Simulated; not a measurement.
Given this structure:

```
Ga N
1.0
     3.15275    0.00000    0.00000
     0.00000    3.15275    0.00000
     0.00000    0.00000    4.21703
Ga N
2 2
Direct
  0.00000 0.00000 0.50000
  0.50000 0.50000 0.00000
  0.00000 0.00000 0.00000
  0.50000 0.50000 0.50000
```

> Describe what this structure looks like.

It has the composition GaN. The lattice is body-centred tetragonal and the space group I4/mmm (No. 139). The cell comprises 2 formula units: 2 Ga, 2 N. About every Ga there are six N in an octahedral arrangement at 2.11 to 2.23 Å. The coordination shell of N holds six Ga in an octahedral arrangement at 2.11 to 2.23 Å. The bonds build a three-dimensional framework.

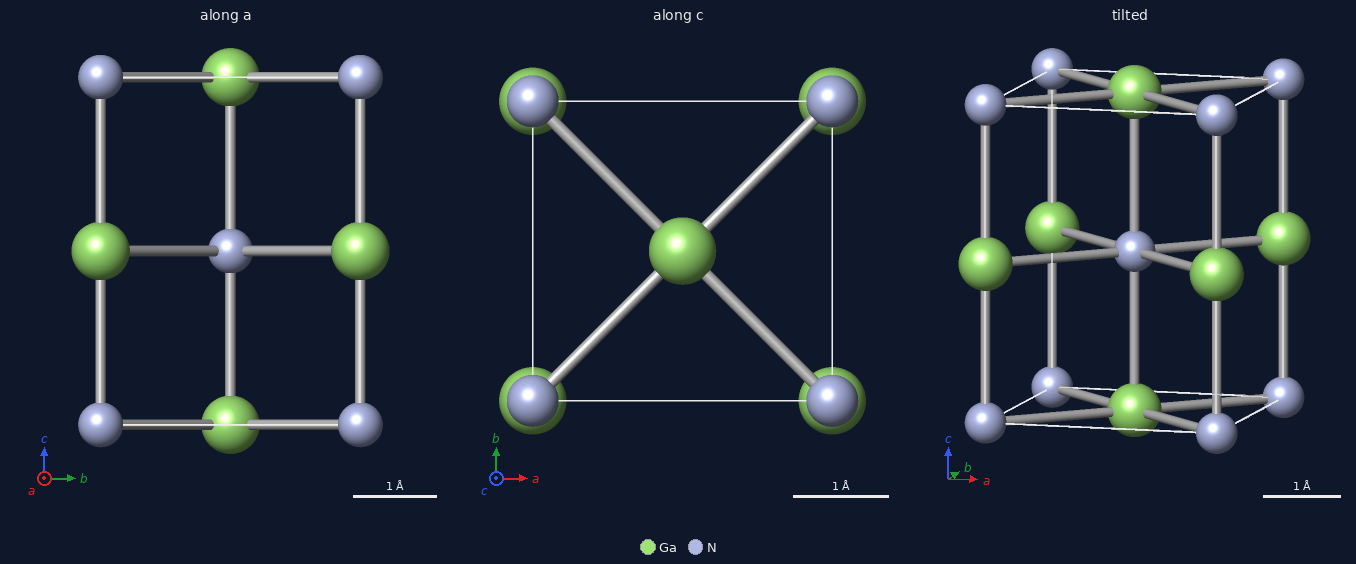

An orthographic ball-and-stick view of the structure, along the a axis, along the c axis and slightly off an axis. The conventional unit cell is drawn as a box.

It goes back to a structure as deposited in the Crystallography Open Database. The cell was then strained or its atoms displaced on purpose. The program was used for an electronic-structure calculation on it.

At this level of theory the run's own cell isn't at rest (stretched, at -22 GPa), so its distances can differ from those at equilibrium, the more so the softer the solid.

The HSE06 single point behind this (2 atoms in its input) took 70 s (wall time) on 4 threads of Arm Neoverse N1, with a peak memory of 1.4 GiB. Command: `dft run input.yaml --threads 4 --pin off --max-ram 3686MiB --backend cpu --events-out ev --progress --plain --runs-dir out`. The host was shared with other jobs. The program was a development build.
